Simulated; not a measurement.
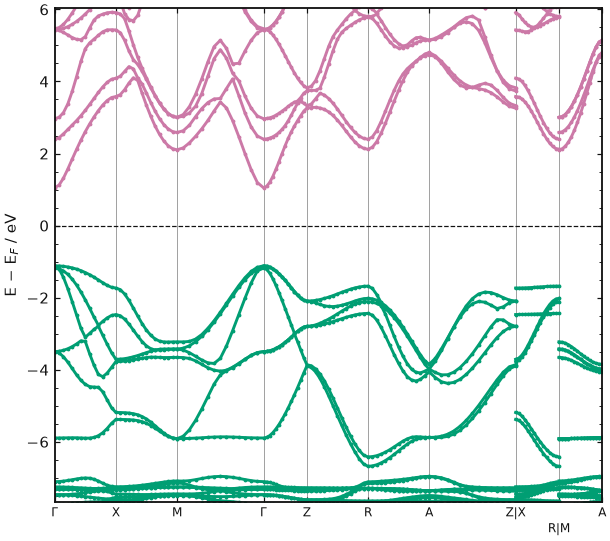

Band structure. Energies are counted from the Fermi level.

Which of these calculations gave it?
A. Zn2SeS, space group P-4m2 (No. 115), 4 atoms in the cell (a = 3.909 Å, c = 5.522 Å (tetragonal axes)); r2SCAN
B. TiAl3, space group I4/mmm (No. 139), 4 atoms in the primitive cell (a = 3.822 Å, c = 8.561 Å (tetragonal axes)); revPBE
C. MnPt3, space group Pm-3m (No. 221), 4 atoms in the cell (cubic a = 3.900 Å); PBEsol+SOC

Answer. A. The material is gapped. The gap along this path is 2.17 eV and direct: both edges lie at Γ. Two bands meet at the valence-band top at Γ: it is doubly degenerate (spin aside). The next level lies only 0.06 eV lower. The top valence band spans 2.7 eV and the lowest conduction band 3.7 eV. A primitive tetragonal lattice: the path Γ–X–M–Γ–Z–R–A–Z|X–R|M–A runs through the special points of its Brillouin zone.

Computed with an electronic-structure code: r2SCAN, built-in PAW, no spin polarisation, no spin-orbit coupling, 7×7×5 k mesh, 500 eV cutoff.

Spin-orbit coupling is left out, which matters for Se. The PAW data sets were made with another functional. LDA, GGA and most meta-GGA functionals understate gaps. The cell comes from a database of computed structures, and whether it is the stable form of this composition wasn't checked.

Wall-clock times with 4 atoms in the input: revPBE band structure, 7.6 s on one thread of Intel Xeon at 2.3 GHz; r2SCAN band structure, 33 s on 2 threads of Arm Neoverse V1; PBEsol band structure with spin-orbit coupling, 78 s on 2 threads of AMD EPYC 7R13 (Zen 3). This isn't a like-for-like benchmark. The hosts were shared with other jobs. The program was a development build.
